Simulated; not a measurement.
**La₃In: a changed input and its effect**

System: La₃In (Pm-3m, 4 atoms in the cell).
Method of run A: DFT, PBE, all-electron LAPW, scalar-relativistic, no spin polarisation.

The structure derives from an entry of the Crystallography Open Database. Text and figures count atoms from 1; the logs count them from 0 in places.

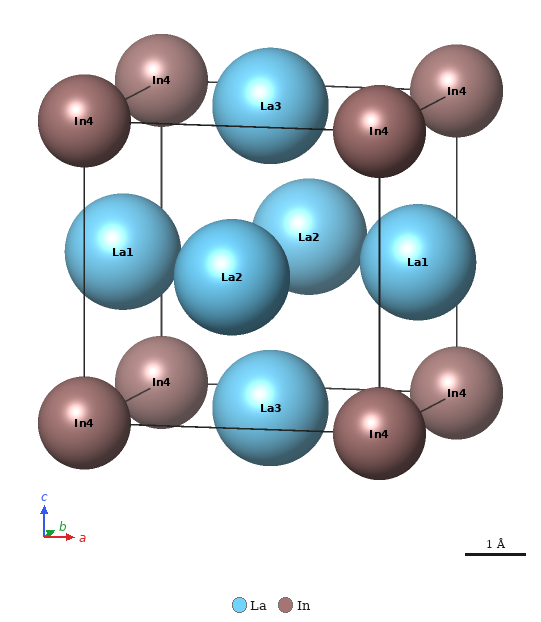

The structure as given in the input (spheres-only view of the cell of the calculation, seen slightly off an axis; atoms are numbered from 1 in the order of the input). An atom can appear more than once, as a periodic image.

Input file, run A:
```yaml
crystal:
  lattice:
    - [5.0854, 0.0, 0.0]
    - [0.0, 5.0854, 0.0]
    - [0.0, 0.0, 5.0854]
  atoms:
    - { symbol: La, position: [0.0, 0.5, 0.5] }
    - { symbol: La, position: [0.5, 0.0, 0.5] }
    - { symbol: La, position: [0.5, 0.5, 0.0] }
    - { symbol: In, position: [0.0, 0.0, 0.0] }
kpoints:
  mp_grid: { grid: [7, 7, 7] }
  band_path:
    path:
      - [0.0, 0.0, 0.0]
      - [0.0, 0.5, 0.0]
      - [0.5, 0.5, 0.0]
      - [0.0, 0.0, 0.0]
      - [0.5, 0.5, 0.5]
      - [0.0, 0.5, 0.0]
      - [0.5, 0.5, 0.5]
      - [0.5, 0.5, 0.0]
    npoints: 14
scf:
  occupations: { method: fermi_dirac, width: 0.05 }
hamiltonian:
  xc: pbe
  pseudopotentials: { kind: all_electron, lapw: { basis_error: 0.001 } }
output:
  forces: true
  stress: true
  eigenvalues: true
  populations: true
  dos: { projected: true, de: 0.2, e_range: [-14, 8] }
```

Launched with:
```bash
dft run input.yaml --threads 1 --pin off --max-ram 4096MiB --backend cpu --events-out ev --progress --plain --runs-dir out
```

Hardware: 1 thread of Arm Neoverse V1, 24 GiB of memory available, shared host.

Output, shortened to warnings, some set-up lines, iterations and results (run A):
```
Basis set: ecut = 133.27813029595558 eV, 461 PW (Γ), exchange–correlation at level 2
Symmetry: 48 space group operations
k-points: 20 of 343
Initial density: superposition of atomic densities (chi_scale 0.1, normalization cell, long waves kept (reshape's long-wave potential 0.00 eV rms))
[...]
SCF iter   1: F=—  HF=-853372.060585 eV  |F-HF|=—  |Δ(HF+E_count)|=         —  Δρ=9.06e-3  dr2=4.91e-1  ethr=4.81e-4  ⟨swp⟩=3.1  Hψ=8045  notcnv=0
SCF iter   2: F=—  HF=-853371.854055 eV  |F-HF|=—  |Δ(HF+E_count)|=   2.07e-1  Δρ=5.11e-3  dr2=9.00e-2  ethr=4.81e-4  ⟨swp⟩=3.0  Hψ=4241  notcnv=0
SCF iter   3: F=—  HF=-853371.836074 eV  |F-HF|=—  |Δ(HF+E_count)|=   1.80e-2  Δρ=3.82e-3  dr2=5.09e-2  ethr=8.82e-5  ⟨swp⟩=2.0  Hψ=4062  notcnv=0
SCF iter   4: F=—  HF=-853371.833183 eV  |F-HF|=—  |Δ(HF+E_count)|=         —  Δρ=2.26e-3  dr2=1.73e-2  ethr=4.99e-5  ⟨swp⟩=2.4  Hψ=3928  notcnv=0
SCF iter   5: F=—  HF=-853371.827800 eV  |F-HF|=—  |Δ(HF+E_count)|=   5.38e-3  Δρ=7.25e-4  dr2=2.15e-3  ethr=1.69e-5  ⟨swp⟩=3.0  Hψ=4118  notcnv=0
SCF iter   6: F=—  HF=-853371.827937 eV  |F-HF|=—  |Δ(HF+E_count)|=   1.37e-4  Δρ=2.95e-4  dr2=3.45e-4  ethr=2.10e-6  ⟨swp⟩=3.0  Hψ=4139  notcnv=0
SCF iter   7: F=—  HF=-853371.827450 eV  |F-HF|=—  |Δ(HF+E_count)|=   4.87e-4  Δρ=1.44e-4  dr2=7.58e-5  ethr=3.38e-7  ⟨swp⟩=3.0  Hψ=4095  notcnv=0
SCF iter   8: F=—  HF=-853371.827449 eV  |F-HF|=—  |Δ(HF+E_count)|=   1.40e-6  Δρ=6.61e-5  dr2=2.54e-5  ethr=7.43e-8  ⟨swp⟩=2.0  Hψ=4047  notcnv=0
SCF iter   9: F=—  HF=-853371.827445 eV  |F-HF|=—  |Δ(HF+E_count)|=   3.18e-6  Δρ=2.52e-5  dr2=3.61e-6  ethr=2.49e-8  ⟨swp⟩=2.0  Hψ=4047  notcnv=0
SCF iter  10: F=—  HF=-853371.827445 eV  |F-HF|=—  |Δ(HF+E_count)|=   7.94e-7  Δρ=5.84e-6  dr2=1.30e-7  ethr=1.31e-10  ⟨swp⟩=2.7  Hψ=6663  notcnv=0
SCF iter  11: F=-853371.827445 eV  HF=-853371.827445 eV  |F-HF|=1.16e-10  |Δ(HF+E_count)|=   2.91e-8  Δρ=8.36e-7  dr2=1.02e-9  ethr=1.27e-10  ⟨swp⟩=3.0  Hψ=4166  notcnv=0
SCF 1 converged in 11 iterations: F = -853371.827445 eV  dr2 = 1.02e-9
NSCF: frozen V_eff on 99 k-points
SCF converged after 11 iterations
Free energy (F): -853371.827445 eV
Harris-Foulkes:  -853371.827445 eV  (|F-HF|=1.16e-10)
Internal energy: -853371.779059 eV  (E = F + TS)
E sigma→0 (E₀):  -853371.803252 eV
Entropy (-TS):   -0.048386 eV (-12.096 meV/atom)
Fermi energy:    14.531881 eV
--- Per-component energies (eV) ---
  E_band       = -6225.874378
  E_kinetic    = 908471.937152
  E_xc         = -21005.257558
  E_electrostatic = -1740838.458653  (all electrons and nuclei)
  E_smearing   = -0.048386  (= −TS)
  E_closure    = 0.000000  (closes the sum)
  E_atoms      = -853353.495423  (free atoms, spherical and without spin; not in F)
  Σ components = -853371.827445   (vs F -853371.827445, Δ=0.00e0)
  Basis errors (estimates in eV, not in F): energy 2.0e-4 per atom: plane waves 1.7e-4 (8.6e-5 summed), levels above the bands 5.0e-18, relativity 1.3e-8, radial functions 3.1e-5, core shells 5.2e-7; eigenvalues (radial functions only) 8.3e-7; not estimated: angular momenta, meshes, grids; target …
--- Forces (eV/Å), atoms counted from 1 ---
  atom   1  La     0.00000000     0.00000000    -0.00000000
  atom   2  La    -0.00000000    -0.00000000     0.00000000
  atom   3  La    -0.00000000     0.00000000     0.00000000
  atom   4  In    -0.00000000    -0.00000000     0.00000000
  max |Σ_I F_I| component: 2.99e-30 eV/Å
--- Stress (GPa, compression-positive) ---
       -0.133016       0.000000       0.000000
        0.000000      -0.133016       0.000000
        0.000000       0.000000      -0.133016
  P = ⅓ Tr σ = -0.1330 GPa (-1.330 kbar)
--- Löwdin populations: 4 sites ---
  site symbol       q [e]
     0     La     56.8407
     1     La     56.8407
     2     La     56.8407
     3     In     49.4397
  spilling = 0.000173 (of n_electrons = 220.000000)
```

For run B the input was changed thus:
```diff
+  mixing: { preconditioner: kerker }
+  hubbard: { sites: [{ species: La, l: f, u_eff: 8.0 }], double_counting: fll }
-  dos: { projected: true, de: 0.2, e_range: [-14, 8] }
```

What does this change do to the results?

The total energies belong to different models, so their difference says nothing on which is more stable or more accurate. The pressure goes from −0.13 to 1.65 GPa. The number of SCF iterations is the same.

Output, shortened to warnings, some set-up lines, iterations and results (run B):
```
Basis set: ecut = 133.27813029595558 eV, 461 PW (Γ), exchange–correlation at level 2
Symmetry: 48 space group operations
k-points: 20 of 343
Initial density: superposition of atomic densities (chi_scale 0.1, normalization cell, long waves kept (reshape's long-wave potential 0.00 eV rms))
[...]
SCF iter   1: F=—  HF=-853371.369427 eV  |F-HF|=—  |Δ(HF+E_count)|=         —  Δρ=8.71e-3  dr2=4.35e-1  ethr=4.26e-4  ⟨swp⟩=2.6  Hψ=8113  notcnv=0
SCF iter   2: F=—  HF=-853371.140861 eV  |F-HF|=—  |Δ(HF+E_count)|=   2.29e-1  Δρ=4.97e-3  dr2=9.18e-2  ethr=4.26e-4  ⟨swp⟩=2.4  Hψ=4248  notcnv=0
SCF iter   3: F=—  HF=-853371.120228 eV  |F-HF|=—  |Δ(HF+E_count)|=   2.06e-2  Δρ=3.61e-3  dr2=4.88e-2  ethr=9.00e-5  ⟨swp⟩=2.0  Hψ=4060  notcnv=0
SCF iter   4: F=—  HF=-853371.114125 eV  |F-HF|=—  |Δ(HF+E_count)|=         —  Δρ=1.91e-3  dr2=1.24e-2  ethr=4.78e-5  ⟨swp⟩=2.8  Hψ=4002  notcnv=0
SCF iter   5: F=—  HF=-853371.111097 eV  |F-HF|=—  |Δ(HF+E_count)|=   3.03e-3  Δρ=4.42e-4  dr2=7.34e-4  ethr=7.22e-7  ⟨swp⟩=2.1  Hψ=6669  notcnv=0
SCF iter   6: F=—  HF=-853371.111095 eV  |F-HF|=—  |Δ(HF+E_count)|=   2.00e-6  Δρ=2.45e-4  dr2=2.22e-4  ethr=7.20e-7  ⟨swp⟩=3.0  Hψ=4078  notcnv=0
SCF iter   7: F=—  HF=-853371.110878 eV  |F-HF|=—  |Δ(HF+E_count)|=   2.17e-4  Δρ=1.19e-4  dr2=5.73e-5  ethr=2.18e-7  ⟨swp⟩=3.0  Hψ=4073  notcnv=0
SCF iter   8: F=—  HF=-853371.110877 eV  |F-HF|=—  |Δ(HF+E_count)|=   1.00e-6  Δρ=4.40e-5  dr2=1.34e-5  ethr=5.62e-8  ⟨swp⟩=2.0  Hψ=4045  notcnv=0
SCF iter   9: F=—  HF=-853371.110874 eV  |F-HF|=—  |Δ(HF+E_count)|=   2.66e-6  Δρ=2.03e-5  dr2=1.84e-6  ethr=1.32e-8  ⟨swp⟩=2.4  Hψ=4053  notcnv=0
SCF iter  10: F=—  HF=-853371.110874 eV  |F-HF|=—  |Δ(HF+E_count)|=   2.37e-7  Δρ=7.67e-6  dr2=1.96e-7  ethr=1.80e-9  ⟨swp⟩=2.9  Hψ=4065  notcnv=0
SCF iter  11: F=-853371.110874 eV  HF=-853371.110874 eV  |F-HF|=8.27e-9  |Δ(HF+E_count)|=   1.73e-8  Δρ=1.39e-6  dr2=8.66e-9  ethr=1.92e-10  ⟨swp⟩=3.0  Hψ=4159  notcnv=0
SCF 1 converged in 11 iterations: F = -853371.110874 eV  dr2 = 8.66e-9
the search or the solves at the SCF's close seem to have found levels that the self-consistency loop had missed (the run counts 1). By its estimate they hold under 1e-12 electrons; where the run keeps them, the occupations were computed again with them
NSCF: frozen V_eff on 99 k-points
SCF converged after 11 iterations
Free energy (F): -853371.110874 eV
Harris-Foulkes:  -853371.110874 eV  (|F-HF|=8.27e-9)
Internal energy: -853371.067910 eV  (E = F + TS)
E sigma→0 (E₀):  -853371.089392 eV
Entropy (-TS):   -0.042964 eV (-10.741 meV/atom)
Fermi energy:    14.632995 eV
--- Per-component energies (eV) ---
  E_band       = -6248.677783
  E_kinetic    = 908476.366884
  E_xc         = -21003.550899
  E_hubbard    = 0.322505  (on-site DFT+U / exact-exchange correction)
  E_vhub       = 0.320929  (the Hubbard potential's part of the band-sum identity)
  E_electrostatic = -1740844.206400  (all electrons and nuclei)
  E_smearing   = -0.042964  (= −TS)
  E_closure    = -0.000000  (closes the sum)
  E_atoms      = -853353.495423  (free atoms, spherical and without spin; not in F)
  Σ components = -853371.110874   (vs F -853371.110874, Δ=0.00e0)
  Basis errors (estimates in eV, not in F): energy 2.0e-4 per atom: plane waves 1.6e-4 (8.0e-5 summed), levels above the bands 4.1e-40, relativity 1.3e-8, radial functions 4.5e-5, core shells 5.1e-7; eigenvalues (radial functions only) 1.1e-6; not estimated: angular momenta, meshes, grids; target …
--- Forces (eV/Å), atoms counted from 1 ---
  atom   1  La     0.00000000     0.00000000     0.00000000
  atom   2  La    -0.00000000     0.00000000     0.00000000
  atom   3  La    -0.00000000    -0.00000000     0.00000000
  atom   4  In    -0.00000000     0.00000000     0.00000000
  max |Σ_I F_I| component: 3.06e-30 eV/Å
--- Stress (GPa, compression-positive) ---
        1.653599       0.000000       0.000000
        0.000000       1.653599       0.000000
        0.000000       0.000000       1.653599
  P = ⅓ Tr σ = 1.6536 GPa (16.536 kbar)
Occupation matrices written to [file]
--- Löwdin populations: 4 sites ---
  site symbol       q [e]
     0     La     56.8425
     1     La     56.8425
     2     La     56.8425
     3     In     49.4385
  spilling = 0.000154 (of n_electrons = 220.000000)
```

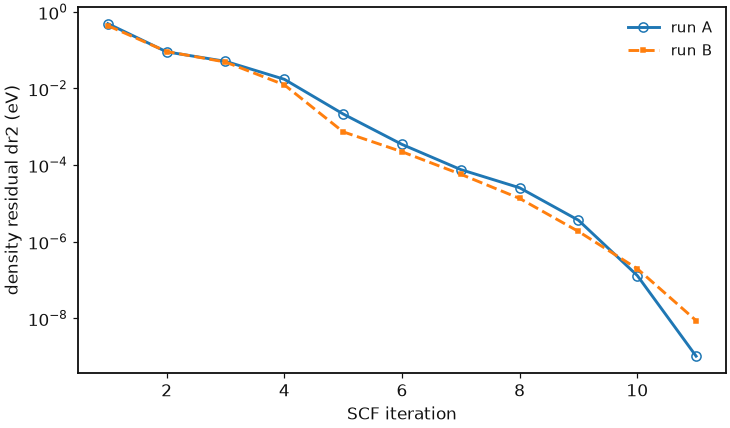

Convergence of the two runs: density residual dr2 against the SCF iteration. Run A takes 11 iterations in all, and run B takes 11.

The two runs side by side:

| quantity | run A | run B |
| --- | --- | --- |
| outcome | converged | converged |
| free energy per atom (eV) | −213342.9569 | −213342.7777 |
| energy per atom, smearing taken to zero (eV) | −213342.9508 | −213342.7723 |
| pressure (GPa) | −0.13 | 1.65 |
| largest force (eV/Å) | 0.000 | 0.000 |
| SCF iterations | 11 | 11 |
| irreducible k-points | 20 | 20 |
| plane waves at Γ | 461 | 461 |
| wall time (shared host) | 66 s | 74 s |
